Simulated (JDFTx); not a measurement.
## Energy of YN along an even scaling of the cell

System: YN (Fm-3m, 2 atoms in the cell).
Method: Kohn-Sham DFT of a periodic cell, PBE, PseudoDojo-SR-PBE-0.5-standard, no spin polarisation (JDFTx 1.7.0 (patched build)).

The 7 runs differ only in the geometry, by an even scaling of the cell at fixed fractional positions. The structure derives from an entry of the Crystallography Open Database.

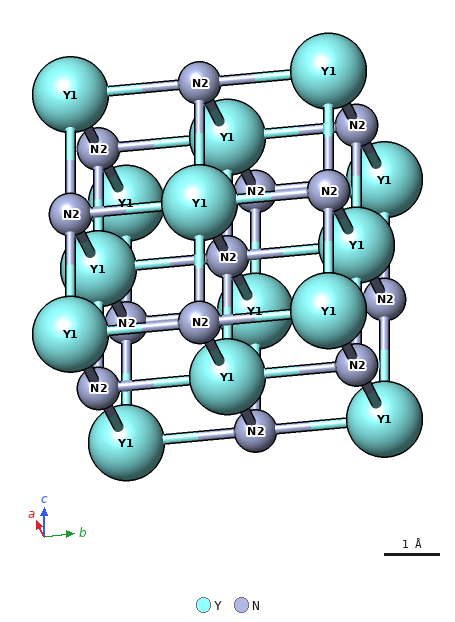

Figure 1. The structure of run 4 (ball-and-stick view of the cell 4 times as large as that of the calculation, set on its symmetry axes, seen at an oblique angle; atoms are numbered from 1 in the order of the input).

**Input of run 4**
```
lattice \
    0.0000000000     4.6080971549     4.6080971549 \
    4.6080971549     0.0000000000     4.6080971549 \
    4.6080971549     4.6080971549     0.0000000000
coords-type Lattice
ion Y      0.0000000000     0.0000000000     0.0000000000 1
ion N      0.5000000000     0.5000000000     0.5000000000 1

ion-species pseudo/Y.upf
ion-species pseudo/N.upf
elec-cutoff 42
elec-ex-corr gga-PBE
kpoint-folding 9 9 9
elec-smearing Fermi 0.0018374661
elec-n-bands 14
electronic-SCF nIterations 100 energyDiffThreshold 1e-08
electronic-minimize nIterations 30 energyDiffThreshold 1e-7
forces-output-coords Cartesian

dump-name run.$VAR
dump End Ecomponents EigStats BandEigs Kpoints Forces Stress
```

Command:
```bash
jdftx -c 1 -i YN.in -o YN.out
```

Run 6 differs from it as follows:
```diff
-    0.0000000000     4.6080971549     4.6080971549 \
-    4.6080971549     0.0000000000     4.6080971549 \
-    4.6080971549     4.6080971549     0.0000000000
+    0.0000000000     4.6687369662     4.6687369662 \
+    4.6687369662     0.0000000000     4.6687369662 \
+    4.6687369662     4.6687369662     0.0000000000
```

**Results, with one run withheld**

```csv
run,volume per atom (Å³),"free energy per atom, from the lowest run given (meV)",pressure (GPa),gap on the mesh (eV)
1,13.630,49.28,14.97,0.13
2,13.920,26.24,10.54,0.17
3,14.210,10.83,6.54,0.21
4,14.500,2.31,2.93,0.24
5,14.790,0.00,−0.33,0.27
6,15.080,?,?,?
7,15.370,11.65,−5.93,0.33
```

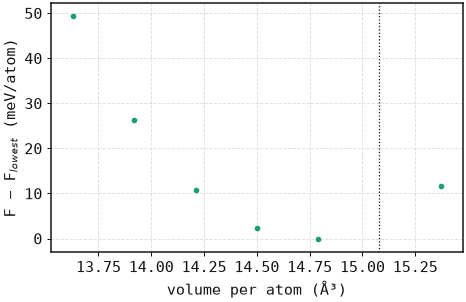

Figure 2. Free energy per atom of the runs given; the dotted line marks run 6.

What should run 6 give?

A cubic polynomial in V^(−2/3) (the Birch–Murnaghan form), fitted to the 6 runs given, misses them by under 0.01 meV per atom. With x = V^(−2/3) − 0.16907 Å⁻², it reads F = 4.9191 + 3445.2 x + 6.0045e+05 x² + 3.7085e+05 x³ (meV per atom). At run 6 it gives 3.29 meV per atom, and the run itself gives 3.29. The slope of the fit gives a pressure −dF/dV of −3.27 GPa there, and the run prints −3.27 GPa. The fit has its minimum at 14.760 Å³ per atom, where V d²F/dV² gives 159 GPa: the bulk modulus at this level, since symmetry fixes the shape and the positions. The gap on the mesh goes, without turning, from 0.13 eV in run 1 to 0.33 eV in run 7; run 6 has 0.30 eV. These are gaps of this functional on this mesh, which can miss the band edges; they aren't the measured gap.

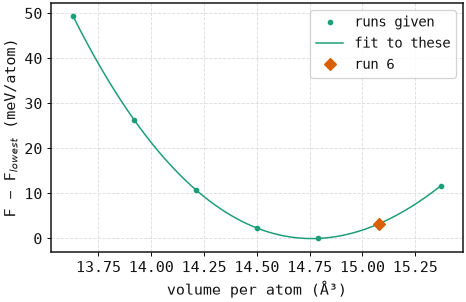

Figure 3. The fit and the withheld run.

**Some lines of the output (run 6)**
```
[...]
unit cell volume = 203.53
     Etot =      -48.6536776392671229
        F =      -48.6536860216891114
	HOMO-LUMO gap: +0.011164
	Optical gap  : +0.027021 at state 23 ( [ +0.000000 +0.444444 +0.444444 ] spin 0 )
```

Notes: Points of doubt noted for this run: empty levels loose.

Timing: 7 timed runs behind this (PBE equation of state; inputs of 2 atoms) took 30 to 32 s of wall time each (median 31 s), on one thread of Intel Xeon Platinum 8488C (Sapphire Rapids). The hosts were shared, so the times are rough.
